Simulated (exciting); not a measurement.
# CdTe (F-43m) in exciting: reference runs

Reference runs on CdTe: the cell as given.

Program: exciting sodium. These are calculated values, not measurements. Logs are shortened: lines on timing, memory, paths and dates and some standing lists are left out, and cuts for length are marked.

**The experiment to reproduce.**

A printed reference work, data compilation reports, for a bulk crystal of CdTe at 0 K: band gap 1.607 eV.

How close the calculation comes is told below.

### Step 1. Starting point

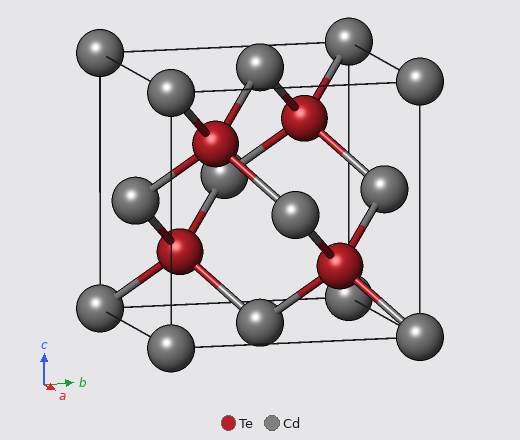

The structure, seen slightly off an axis (tellurium red, cadmium grey).

### Step 2. Single point, PBE

Contents of input.xml:

```xml
<input>
  <title>CdTe</title>
  <structure speciespath="./" tshift="false">
    <crystal scale="1">
      <basevect>0.000000000000 6.056572229426 6.056572229426</basevect>
      <basevect>6.056572229426 0.000000000000 6.056572229426</basevect>
      <basevect>6.056572229426 6.056572229426 0.000000000000</basevect>
    </crystal>
    <species speciesfile="Te.xml" rmt="2.3">
      <atom coord="0.750000000000 0.750000000000 0.750000000000"/>
    </species>
    <species speciesfile="Cd.xml" rmt="2.3">
      <atom coord="0.000000000000 0.000000000000 0.000000000000"/>
    </species>
  </structure>
  <groundstate do="fromscratch" ngridk="7 7 7" rgkmax="9" gmaxvr="14" lmaxapw="10" lmaxmat="10" lmaxvr="8" xctype="GGA_PBE" stype="Fermi Dirac" swidth="0.00183747" nempty="10" ValenceRelativity="iora*" epsengy="1e-05" epspot="1e-05" maxscl="60" tforce="true" outputlevel="normal"/>
</input>
```

Potentials or basis: all-electron LAPW+lo, shipped species files, valence relativity iora*.

The run is started by

```bash
> OMP_NUM_THREADS=1 exciting_smp
```

INFO.OUT:

```text
================================================================================
EXCITING SODIUM started
[... 10 lines left out ...]

 Lattice vectors (cartesian) :
      0.0000000000      6.0565722294      6.0565722294
      6.0565722294      0.0000000000      6.0565722294
      6.0565722294      6.0565722294      0.0000000000

 Reciprocal lattice vectors (cartesian) :
     -0.5187080306      0.5187080306      0.5187080306
      0.5187080306     -0.5187080306      0.5187080306
      0.5187080306      0.5187080306     -0.5187080306

 Unit cell volume                           :     444.3351786826
 Brillouin zone volume                      :       0.5582502249

 Species :    1 (Te)
     parameters loaded from                 :    Te.xml
     name                                   :    tellurium
     nuclear charge                         :     -52.00000000
     electronic charge                      :      52.00000000
     atomic mass                            :  232600.57070000
     muffin-tin radius                      :       2.30000000
     # of radial points in muffin-tin       :     400

     atomic positions (lattice) :
       1 :   0.75000000  0.75000000  0.75000000

 Species :    2 (Cd)
     parameters loaded from                 :    Cd.xml
     name                                   :    cadmium
     nuclear charge                         :     -48.00000000
     electronic charge                      :      48.00000000
     atomic mass                            :  204912.71750000
     muffin-tin radius                      :       2.30000000
     # of radial points in muffin-tin       :     400

     atomic positions (lattice) :
       1 :   0.00000000  0.00000000  0.00000000

 Total number of atoms per unit cell        :       2

 Spin treatment                             :    spin-unpolarised

 Number of Bravais lattice symmetries       :      48
 Number of crystal symmetries               :      24

 k-point grid                               :       7    7    7
 Total number of k-points                   :      30
 k-point set is reduced with crystal symmetries

 R^MT_min * |G+k|_max (rgkmax)              :       9.00000000
 Species with R^MT_min                      :       1 (Te)
 Maximum |G+k| for APW functions            :       3.91304348
 Maximum |G| for potential and density      :      14.00000000

 G-vector grid sizes                        :      40    40    40
 Total number of G-vectors                  :   20539

 Maximum angular momentum used for
     APW functions                          :      10
     computing H and O matrix elements      :      10
     potential and density                  :       8
     inner part of muffin-tin               :       2

 Total nuclear charge                       :    -100.00000000
 Total electronic charge                    :     100.00000000
 Total core charge                          :      66.00000000
 Total valence charge                       :      34.00000000

 Number of empty states                     :      10
 Total number of valence states             :      28

 Maximum Hamiltonian size                   :     485
 Maximum number of plane-waves              :     459
 Total number of local-orbitals             :      26

 Exchange-correlation type                  :      20
     Perdew-Burke-Ernzerhof, Phys. Rev. Lett. 77, 3865 (1996)
     Generalised gradient approximation (GGA)

 Smearing scheme                            :    Fermi-Dirac
 Smearing width                             :       0.00183747

 Using multisecant Broyden potential mixing
[... 16 lines left out ...]
+ SCF iteration number :    1                                                  +
++++++++++++++++++++++++++++++++++++++++++++++++++++++++++++++++++++++++++++++++
 Total energy                               :    -12391.17228344
 _______________________________________________________________
 Fermi energy                               :         0.16088627
 Kinetic energy                             :     13056.80772815
 Coulomb energy                             :    -25117.06249140
 Exchange energy                            :      -325.53449043
 Correlation energy                         :        -5.38302976

 DOS at Fermi energy (states/Ha/cell)       :         0.00018736

 Electron charges :
     core                                   :        66.00000000
     core leakage                           :         0.00334601
     valence                                :        34.00000000
     interstitial                           :         4.89959432
     charge in muffin-tin spheres :
                  atom     1    Te          :        49.20195712
                  atom     2    Cd          :        45.89844856
     total charge in muffin-tins            :        95.10040568
     total charge                           :       100.00000000

++++++++++++++++++++++++++++++++++++++++++++++++++++++++++++++++++++++++++++++++
+ SCF iteration number :    2                                                  +
++++++++++++++++++++++++++++++++++++++++++++++++++++++++++++++++++++++++++++++++
 Total energy                               :    -12392.62877459
 _______________________________________________________________
 Fermi energy                               :         0.16126833
 Kinetic energy                             :     13055.87697442
 Coulomb energy                             :    -25117.54538914
 Exchange energy                            :      -325.57630795
 Correlation energy                         :        -5.38405192

 DOS at Fermi energy (states/Ha/cell)       :         0.00066262

 Electron charges :
     core                                   :        66.00000000
     core leakage                           :         0.00333695
     valence                                :        34.00000000
     interstitial                           :         4.90169589
     charge in muffin-tin spheres :
                  atom     1    Te          :        49.13523445
                  atom     2    Cd          :        45.96306966
     total charge in muffin-tins            :        95.09830411
     total charge                           :       100.00000000
[... 296 lines left out ...]
++++++++++++++++++++++++++++++++++++++++++++++++++++++++++++++++++++++++++++++++
+ SCF iteration number :   13                                                  +
++++++++++++++++++++++++++++++++++++++++++++++++++++++++++++++++++++++++++++++++
 Total energy                               :    -12392.96197645
 _______________________________________________________________
 Fermi energy                               :         0.15900371
 Kinetic energy                             :     13055.07383340
 Coulomb energy                             :    -25117.07218622
 Exchange energy                            :      -325.57897754
 Correlation energy                         :        -5.38464609

 DOS at Fermi energy (states/Ha/cell)       :         0.00200574

 Electron charges :
     core                                   :        66.00000000
     core leakage                           :         0.00331742
     valence                                :        34.00000000
     interstitial                           :         4.91546526
     charge in muffin-tin spheres :
                  atom     1    Te          :        49.08058999
                  atom     2    Cd          :        46.00394475
     total charge in muffin-tins            :        95.08453474
     total charge                           :       100.00000000

 RMS change in effective potential (target) :  0.669561E-08  ( 0.100000E-04)
 Absolute change in total energy   (target) :  0.229356E-06  ( 0.100000E-04)
 Charge distance                   (target) :  0.242654E-08  ( 0.100000E-04)
 Abs. change in max-nonIBS-force   (target) :   0.00000      ( 0.500000E-04)

++++++++++++++++++++++++++++++++++++++++++++++++++++++++++++++++++++++++++++++++
| Convergency criteria checked for the last 2 iterations                       +
| Convergence targets achieved. Performing final SCF iteration                 +
++++++++++++++++++++++++++++++++++++++++++++++++++++++++++++++++++++++++++++++++
 Total energy                               :    -12392.96197642
 _______________________________________________________________
 Fermi energy                               :         0.15900371
 Kinetic energy                             :     13055.07383333
 Coulomb energy                             :    -25117.07218612
 Exchange energy                            :      -325.57897754
 Correlation energy                         :        -5.38464609

 DOS at Fermi energy (states/Ha/cell)       :         0.00200574

 Electron charges :
     core                                   :        66.00000000
     core leakage                           :         0.00331742
     valence                                :        34.00000000
     interstitial                           :         4.91546525
     charge in muffin-tin spheres :
                  atom     1    Te          :        49.08058998
                  atom     2    Cd          :        46.00394476
     total charge in muffin-tins            :        95.08453475
     total charge                           :       100.00000000

++++++++++++++++++++++++++++++++++++++++++++++++++++++++++++++++++++++++++++++++
+ Self-consistent loop stopped                                                 +
++++++++++++++++++++++++++++++++++++++++++++++++++++++++++++++++++++++++++++++++
 STATE.OUT is written

--------------------------------------------------------------------------------
- Writing atomic positions and forces                                          -
--------------------------------------------------------------------------------

 Atomic positions (lattice) :
 atom     1  Te  :     0.75000000    0.75000000    0.75000000
 atom     2  Cd  :     0.00000000    0.00000000    0.00000000

 Total atomic forces including IBS (cartesian) :
 atom     1  Te  :     0.00000000   -0.00000000    0.00000000
 atom     2  Cd  :    -0.00000000    0.00000000   -0.00000000

 Atomic force components including IBS (cartesian) :
 atom     1  Te  :    -0.00000000    0.00000000    0.00000000   HF force
                 :    -0.00000000   -0.00000000    0.00000000   core correction
                 :    -0.00000000   -0.00000000   -0.00000000   IBS correction
 atom     2  Cd  :     0.00000000   -0.00000000   -0.00000000   HF force
                 :     0.00000000    0.00000000    0.00000000   core correction
                 :     0.00000000    0.00000000    0.00000000   IBS correction

********************************************************************************
* Groundstate module stopped                                                   *
********************************************************************************

================================================================================
| EXCITING SODIUM stopped                                                      =
================================================================================
```

It took 1.9 min on 1 thread of Arm Neoverse V2, shared host; peak memory 0.16 GiB.

Results:

- Free energy: -337229.6751 eV
- Band gap on the k mesh: 0.87 eV, direct
- All electrons inside the program's atomic spheres: Te 49.08; Cd 46.00 (radii Te 2.3, Cd 2.3 bohr)

Caveat: spin-orbit coupling is left out, which moves the levels of the heavy elements.

### Step 3. Comparison with measurements

Step 2. Measured gap of CdTe: 1.607 eV (0 K; a printed reference work, data compilation). This calculation gives 0.87 eV (-0.74 eV). Spin-orbit coupling on Cd, Te is left out. The value is that of PBE, without temperature or zero-point motion. Semilocal functionals fall short of measured gaps as a rule.
